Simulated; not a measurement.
## Electronic structure of LaNi₄B in real space

Input

```
crystal:
  lattice:
    - [5.0731348976, 0.0, 0.0]
    - [-2.5365674488, 4.3934636982, 0.0]
    - [0.0, 0.0, 6.935816821]
  atoms:
    - { symbol: La, position: [0.0, 0.0, 0.5] }
    - { symbol: La, position: [0.0, 0.0, 0.0] }
    - { symbol: Ni, position: [0.5, 0.0, 0.2946136569], spin: 0.05 }
    - { symbol: Ni, position: [0.5, 0.5, 0.2946136569], spin: 0.05 }
    - { symbol: Ni, position: [0.0, 0.5, 0.2946136569], spin: 0.05 }
    - { symbol: Ni, position: [0.0, 0.5, 0.7053863431], spin: 0.05 }
    - { symbol: Ni, position: [0.5, 0.5, 0.7053863431], spin: 0.05 }
    - { symbol: Ni, position: [0.5, 0.0, 0.7053863431], spin: 0.05 }
    - { symbol: Ni, position: [0.3333333333, 0.6666666667, 0.0], spin: 0.05 }
    - { symbol: Ni, position: [0.6666666667, 0.3333333333, 0.0], spin: 0.05 }
    - { symbol: B, position: [0.3333333333, 0.6666666667, 0.5] }
    - { symbol: B, position: [0.6666666667, 0.3333333333, 0.5] }
basis:
  ecutwfc: 500
  ecutrho_ratio: 4
kpoints:
  mp_grid: { grid: [6, 6, 4] }
  band_path:
    path:
      - [[0.0, 0.0, 0.0], [0.5, 0.0, 0.0], [0.33333333, 0.33333333, 0.0], [0.0, 0.0, 0.0], [0.0, 0.0, 0.5], [0.5, 0.0, 0.5], [0.33333333, 0.33333333, 0.5], [0.0, 0.0, 0.5]]
      - [[0.5, 0.0, 0.5], [0.5, 0.0, 0.0]]
      - [[0.33333333, 0.33333333, 0.5], [0.33333333, 0.33333333, 0.0]]
    npoints: 10
hamiltonian:
  xc: r2scan
scf:
  occupations: { method: gaussian, width: 0.05 }
  n_extra_bands: 55
output:
  forces: true
  stress: true
  eigenvalues: true
  populations: true
  hubbard: { sites: [{ species: La, l: f }] }
  dos: { projected: true, de: 0.02, nscf_kmesh: { grid: [9, 9, 6] } }
  bader: false
  write_density: true
  write_potential: true
  elf: true
  volumetric_format: npy
magnetization:
  spin_polarized: true
checkpoint:
  read: start.run
  write: ck
  compress: false
  write_wavefunctions: false
  write_every: 100000
```

Command:

```sh
dft run input.yaml --threads 4 --pin off --max-ram 8192MiB --backend cpu --events-out ev --progress --plain --runs-dir out
```

Below, planes, directions and counts refer to the conventional cell (a = 5.07 Å, b = 5.07 Å, c = 6.94 Å, α = 90.00°, β = 90.00°, γ = 120.00°).

Space group P6/mmm; started from the LaNi4B prototype; the program warned that a starting moment wasn't kept; spin-polarised, but the moments vanished.

Level of theory: DFT r2SCAN, scalar-relativistic, plane waves, PAW.

In a PAW calculation such maps are meaningful between the atoms, not at the nuclei.

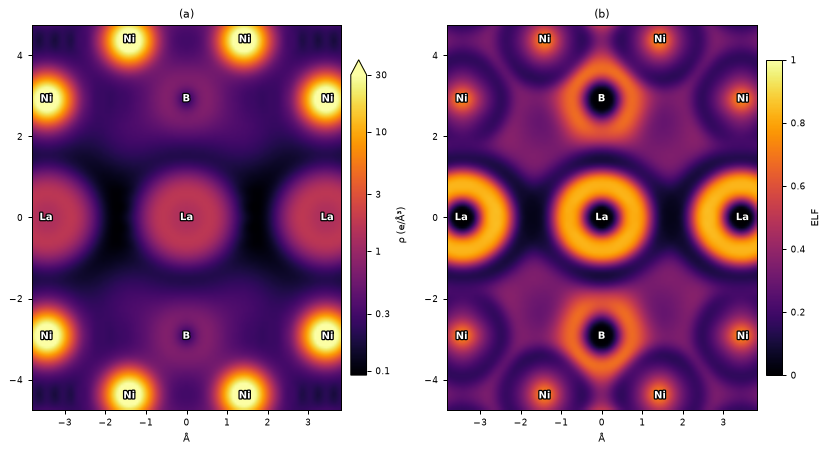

Figure 1. (a) valence pseudo-density; (b) electron localisation function on the (110) plane of the conventional cell.

Describe what can be read from this map.

The section cuts through La, Ni and B sites. Ni–B (2.04 Å): the density is about 0.6 e/Å³ at the midpoint; the ELF peaks at about 0.70 in the valence shell of B, 0.7 Å from its nucleus, and is about 0.35 at the midpoint. La–Ni (2.93 Å): ρ is about 0.21 e/Å³ halfway; the ELF is about 0.15 at the midpoint: no localised pair shows between them. La–B (2.93 Å): the density is about 0.2 e/Å³ at the midpoint; the ELF peaks at about 0.60 in the valence shell of B, 0.8 Å from its nucleus, and drops to about 0.10 between the two atoms. Between the atoms the lowest density in this plane is 0.09 e/Å³. The features right at La and Ni lie inside the PAW spheres, where the map follows smoothed inner orbitals and isn't to be read closely.

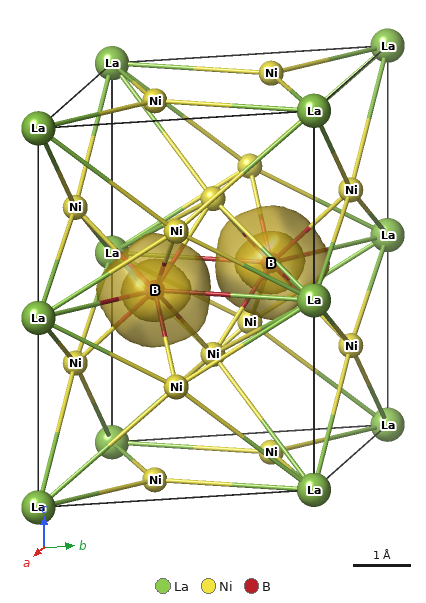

Figure 2. Isosurface of the ELF at 0.55 (yellow), seen slightly off an axis. Only the valence region is drawn (cores and ρ < 0.01 e/Å³ removed). Sticks mark near contacts.

Describe the localisation domains.

At this value the surface marks out two regions wrapped around B (the valence shell of each), counted in one cell of 12 atoms. Any copies at cell faces, edges or corners count once. Profiles from the grid: La–Ni (2.91 Å): the ELF is about 0.15 at the midpoint; no localised pair shows between them.

Does the calculation give a band gap?

It has no gap at the Fermi level in this calculation.

The run behind this (12 atoms in its input, 2 SCF iterations) needed 37 s of wall time on 4 threads of AMD EPYC 9B45 (Zen 5), with a peak memory of 2.8 GiB. The host was shared, so the time is rough. The program was a development build.
